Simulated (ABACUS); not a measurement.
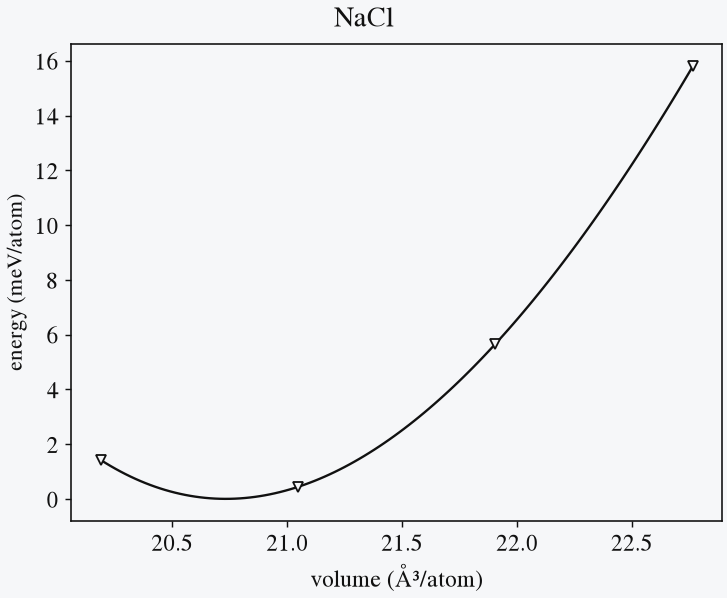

The picture above shows the energy against volume for NaCl, space group Pm-3m (No. 221).

Cell as given: a = 3.502 Å, b = 3.502 Å, c = 3.502 Å, α = 90.00°, β = 90.00°, γ = 90.00°; 2 atoms.

How it was computed, with ABACUS 3.10.1: DFT in plane waves or numerical atomic orbitals with pseudopotentials, no spin polarisation; energies at scaled volumes of the given cell, shape and fractions fixed, counted from the fit's minimum, third-order Birch-Murnaghan fit. Level: r2SCAN.

| setting | value |
| --- | --- |
| k mesh | 5×5×5 |
| occupations | Fermi–Dirac |
| smearing width | 0.05 eV |
| potentials | SG15 ONCV 1.2 PBE |
| wave cutoff | 1401 eV |
| density cutoff | 5606 eV |
| program settings | basis pw |

Give the values behind the plot as a table.

| volume (Å³/atom) | energy (meV/atom) |
| --- | --- |
| 20.19 | 1.42 |
| 21.05 | 0.44 |
| 21.91 | 5.66 |
| 22.77 | 15.81 |

Run times: 5 timed runs behind this (r2SCAN equation of state; inputs of 2 atoms) needed 8.9 to 38 s of wall time each (median 10 s), on 4 MPI ranks of Intel Xeon Platinum 8488C (Sapphire Rapids). The hosts were shared with other jobs, which can slow a run.
